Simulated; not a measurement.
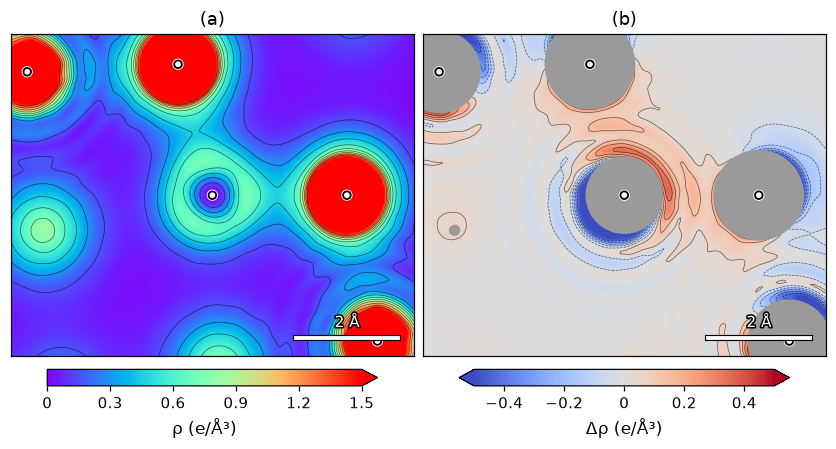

A point defect in GeSb2Te4, in a 56-site supercell (relaxed): (a) valence pseudo-density and (b) its difference from the perfect crystal, on a plane through the defect site (centre) and two of its neighbours; periodic copies of the defect may show near the edges. Circles mark nuclei; grey discs cover the cores in (b).

Host space group R3m; k mesh 2×1×1, Gaussian smearing of 0.05 eV; spin-polarised. The host cell comes from a database of computed structures, not from a measurement. Periodic copies of the defect are only 8.6 Å apart, so its states may overlap. The defect started at one place with small seeded moments; other sites and spin states weren't tried.

These are results of DFT PBE, scalar-relativistic, plane waves, PAW, not measurements.

Question: Which defect is it: a tellurium vacancy, an antimony vacancy or P on a germanium site?

Answer: P on a germanium site: the site holds an atom whose density differs from that of its host twins. Counted by group (filled d shells left out), the cell holds 1 valence electron more than the perfect one, and no moment. The electron count is odd, yet no moment remains: both spins share partly filled bands (by smearing, or filled at some k-points only), which isn't shown to be the ground state.

Run times: 73 s (neutral defect) and 10 s (perfect supercell), on 8 threads of AMD EPYC 9R45 96-Core Processor (Zen 5), on a shared host.
